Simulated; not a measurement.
Nb₂O₅

Input

```
crystal:
  lattice:
    - [6.4489431133, -1.9128972312, 0.0091699153]
    - [6.4489431133, 1.9128972312, 0.0091699153]
    - [-0.0526807068, 0.0, 3.9781495544]
  atoms:
    - { symbol: Nb, position: [0.8536428691, 0.8536428691, 0.9344882963] }
    - { symbol: Nb, position: [0.1463571309, 0.1463571309, 0.0655117037] }
    - { symbol: O, position: [0.8512188026, 0.8512188026, 0.4879826544] }
    - { symbol: O, position: [0.1487811974, 0.1487811974, 0.5120173456] }
    - { symbol: O, position: [0.0, 0.0, 0.0] }
    - { symbol: O, position: [0.6848281316, 0.6848281316, 0.0040556516] }
    - { symbol: O, position: [0.3151718684, 0.3151718684, 0.9959443484] }
basis:
  ecutwfc: 500
kpoints:
  mp_grid: { grid: [6, 6, 6] }
hamiltonian:
  xc: r2scan
scf:
  occupations: { method: gaussian, width: 0.02 }
output:
  forces: true
  stress: true
  eigenvalues: true
  write_density: true
  write_potential: true
  elf: true
  volumetric_format: npy
relax:
  adjacent_minimum: "off"
  f_tol: 0.005
  max_steps: 80
  cell: { stress_tol: 0.05 }
```

Command:

```sh
dft run input.yaml --threads 2 --pin off --max-ram 5120MiB --backend cpu --events-out ev --progress --plain --runs-dir out
```

Below, planes, directions and counts refer to the conventional cell (a = 12.89 Å, b = 3.82 Å, c = 3.98 Å, α = 90.00°, β = 90.70°, γ = 90.00°).

The fields are those of the relaxed geometry.

Space group C2/m; a structure from a database of computed crystals, not necessarily the ambient phase.

These are results of DFT r2SCAN, scalar-relativistic, plane waves, PAW, not measurements.

Q: Predict the valence pseudo-density and electron localisation function between the atoms.

A: Nb–O (1.77 Å): ρ is about 1.5 e/Å³ halfway; the ELF peaks at about 0.80 in the valence shell of O, 0.5 Å from its nucleus, and drops to about 0.30 between the two atoms.

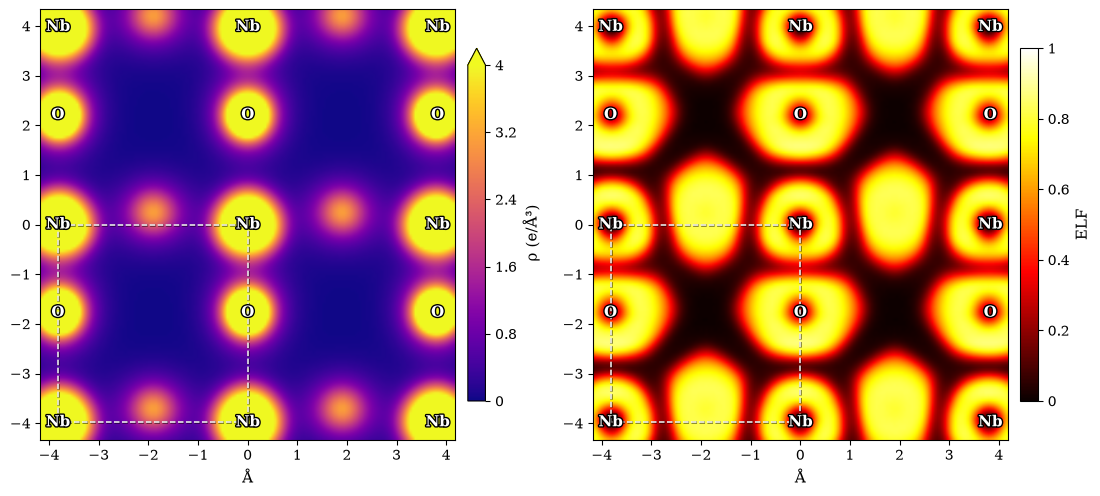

Computed valence pseudo-density and electron localisation function on the (100) plane of the conventional cell, in this order. Atoms just off the plane (O, 0.5 Å away) can leave unmarked features too.

Timing: a run of the r2SCAN cell relaxation behind this (7 atoms in its input) took 79 s on 2 threads of Arm Neoverse V2, with a peak memory of 0.84 GiB. The host was shared, and the program was a development build.
